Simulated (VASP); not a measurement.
AlN (slab)

Input file:

```
SYSTEM = AlN
ALGO     = Normal         ! electronic algorithm
DIPOL    = 0.5 0.5 0.500
EDIFF    = 1E-7           ! SCF threshold, eV
ENCUT    = 520            ! plane-wave cutoff, eV
GGA      = PS             ! functional
IDIPOL   = 3            
ISIF     = 2              ! what is computed and relaxed
ISMEAR   = 0              ! smearing method
KPAR     = 8            
LASPH    = .TRUE.         ! aspherical terms in the spheres
LCHARG   = .TRUE.         ! write CHGCAR
LDIPOL   = .TRUE.       
LREAL    = .FALSE.        ! projectors in reciprocal space
LVACPOTAV= .TRUE.       
LVHAR    = .TRUE.       
LWAVE    = .FALSE.        ! write WAVECAR
NELM     = 60             ! most SCF steps
PREC     = Accurate       ! precision mode
SIGMA    = 0.05           ! smearing width, eV
```

Run with:

```sh
cat potpaw_PBE.64/Al/POTCAR potpaw_PBE.64/N/POTCAR > POTCAR
mpirun -np 8 vasp_std > vasp.out
```

Method: Kohn-Sham DFT of a periodic cell, PBEsol, VASP PAW PBE potentials, recommended (VASP 6.6.1).

In a PAW calculation such maps are meaningful between the atoms, not at the nuclei.

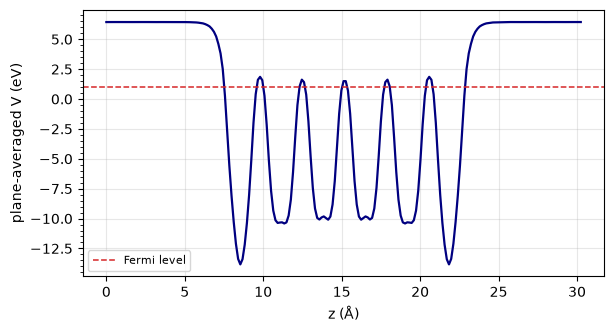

Figure 1. Plane average of the electrostatic potential energy of an electron across the slab.

### How far above the Fermi level of the calculation is the vacuum level?

5.5 eV. The slab has a gap, so where the Fermi level lies in it, or at its edge, is a convention, and this isn't a work function in the metallic sense.

### What are the slab's thickness and the vacuum gap?

The outermost nuclei are 14.3 Å apart, in 12 atomic planes; the rest of the cell's height, 16.1 Å, is vacuum.

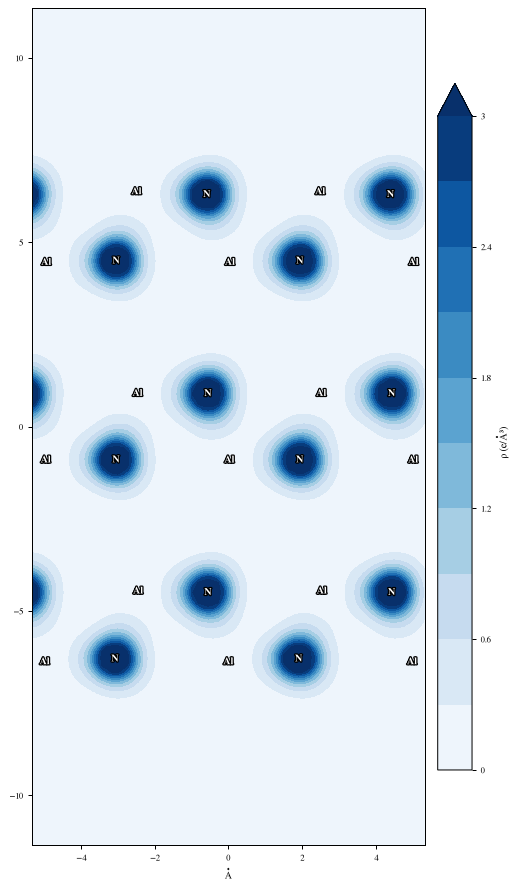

Figure 2. Valence charge density (pseudo) on the (100) plane of the calculation cell, a cut from vacuum to vacuum.

### What does the map show?

The section cuts through Al and N sites. Al–N (1.90 Å): ρ at the midpoint is about 0.65 e/Å³. Al–N (1.95 Å): ρ is about 0.6 e/Å³ halfway. The density dies away to nearly zero in the vacuum.

Cost: the VASP run behind this took 3.7 min of wall time on 8 MPI ranks of Intel Xeon 6975P-C (Granite Rapids). The host was shared with other jobs.
